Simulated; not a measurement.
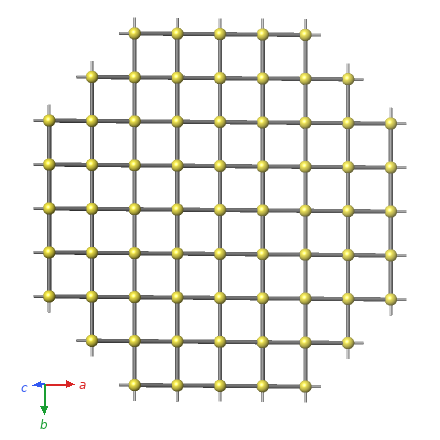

The picture shows a finite piece of the underlying net of a crystal structure, nodes on the atoms' positions. Nodes are coloured by topological kind. One layer is drawn. Edges to nodes outside the piece are drawn as stubs.

**Classify the net: periodicity, connectivity, name.**

A uninodal 4-connected, two-periodic (layers) net. It is the sql net, known from the square lattice.

**Give point symbol and coordination sequence.**

4^4.6^2, sequence 4, 8, 12, 16, 20, 24.

The net was derived as follows. System SnF4 (space group I4/mmm, No. 139); source of the atomic positions: a calculation's input that goes back to an entry of the Crystallography Open Database (an earlier step may have relaxed or displaced it). Bonds are taken as F–Sn below 2.3 Å. Atoms with one bond or none are removed and atoms with two bonds are replaced by edges, until no such atom is left. Sn is a 4-connected node. F(4c) becomes part of the edges. F(4e) drops out.

Cost: the LDA single point behind this (5 atoms in its input) took 2.6 s of wall time on one thread (processor not recorded). The program was a development build.
